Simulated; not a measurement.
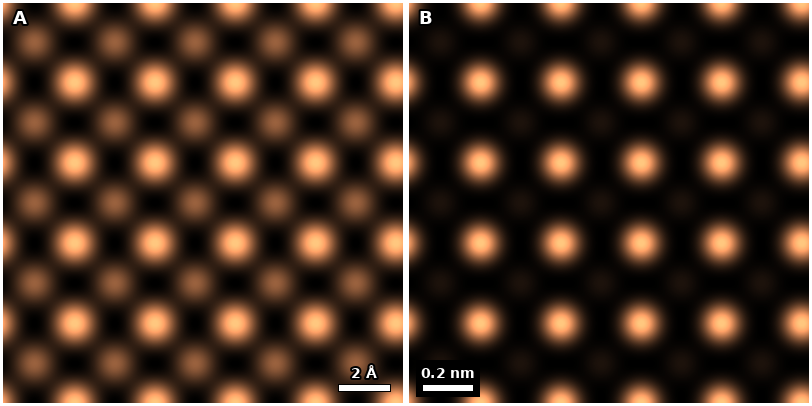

Two simulated images of the same area of ScPt (Pm-3m, No. 221) along [001], with a probe of 1.19 Å. One is incoherent Z contrast (Z^1.7 per atom), the other the projected potential of neutral atoms blurred by the probe (iDPC-like, thin sample). Brightness is counted from the darkest point of the image. Atomic positions: a calculation's input that goes back to an entry of the Crystallography Open Database (an earlier step may have relaxed or displaced it).

Which panel is which, and how can one tell?

Answer. B is the Z-contrast image and A the potential image. The columns of 1 Sc per repeat reach about 9 % of the brightest peak (1 Pt) in B but about 48 % in A, mainly since the potential grows much more slowly with atomic number.

Timing: the run behind this (2 atoms in its input) took 39 s (wall time) on one thread (processor not recorded). The program was a development build.
